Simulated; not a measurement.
```yaml
crystal:
  lattice:
    - [4.93010, 0.00000, 0.00000]
    - [-2.46505, 4.26959, 0.00000]
    - [0.00000, 0.00000, 25.69871]
  atoms:
    - { symbol: C, position: [0.83333, 0.66667, 0.33076] }
    - { symbol: C, position: [0.83333, 0.16667, 0.33076] }
    - { symbol: C, position: [0.33333, 0.66667, 0.33076] }
    - { symbol: C, position: [0.33333, 0.16667, 0.33076] }
    - { symbol: C, position: [0.66667, 0.33333, 0.33082] }
    - { symbol: C, position: [0.66667, 0.83333, 0.33082] }
    - { symbol: C, position: [0.16667, 0.33333, 0.33082] }
    - { symbol: C, position: [0.16667, 0.83333, 0.33082] }
    - { symbol: C, position: [0.16667, 0.83333, 0.46106] }
    - { symbol: C, position: [0.16667, 0.33333, 0.46106] }
    - { symbol: C, position: [0.66667, 0.83333, 0.46106] }
    - { symbol: C, position: [0.66667, 0.33333, 0.46106] }
    - { symbol: C, position: [0.00000, 0.50000, 0.46112] }
    - { symbol: C, position: [0.00000, 0.00000, 0.46112] }
    - { symbol: C, position: [0.50000, 0.50000, 0.46112] }
    - { symbol: C, position: [0.50000, 0.00000, 0.46112] }
    - { symbol: C, position: [0.50000, 0.00000, 0.59136] }
    - { symbol: C, position: [0.50000, 0.50000, 0.59136] }
    - { symbol: C, position: [0.00000, 0.00000, 0.59136] }
    - { symbol: C, position: [0.00000, 0.50000, 0.59136] }
    - { symbol: C, position: [0.33333, 0.66667, 0.59142] }
    - { symbol: C, position: [0.33333, 0.16667, 0.59142] }
    - { symbol: C, position: [0.83333, 0.66667, 0.59142] }
    - { symbol: C, position: [0.83333, 0.16667, 0.59142] }
    - { symbol: Ni, position: [0.58333, 0.79167, 0.66822] }
```

Not relaxed (largest force 1.5 eV/Å); spin-polarised.

Theory: DFT PBE+D3(BJ), scalar-relativistic, plane waves, PAW.

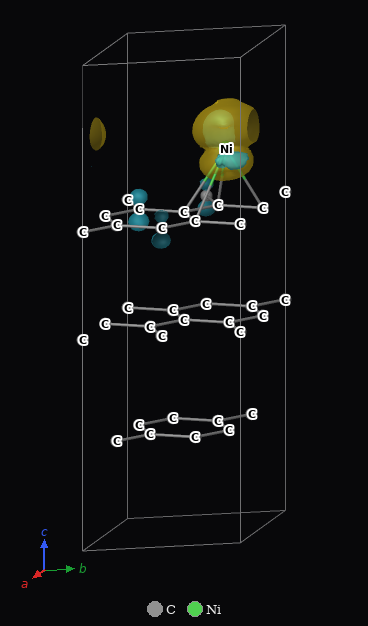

NiC24 (slab). Isosurfaces of the spin density (up minus down) at +0.008 (yellow) and −0.008 e/Å³ (cyan), seen slightly off an axis. Sticks mark near contacts.

Core electrons are frozen (PAW), and the valence fields are smoothed inside the atomic spheres.

Describe the spin distribution.

The largest spin moments sit on Ni: +0.4 μB in one cell of 25 atoms: a single local moment. The cell of the calculation (25 atoms) carries 0.4 μB of net spin moment.

Time and hardware: the PBE+D3(BJ) single point behind this (25 atoms in its input) took 1.7 min of wall time on 4 threads of Arm Neoverse V2, with a peak memory of 1.8 GiB. The command was `dft run input.yaml --threads 4 --pin off --max-ram 10240MiB --backend cpu --events-out ev --progress --plain --runs-dir out`. The host was shared with other jobs. The program was a development build.
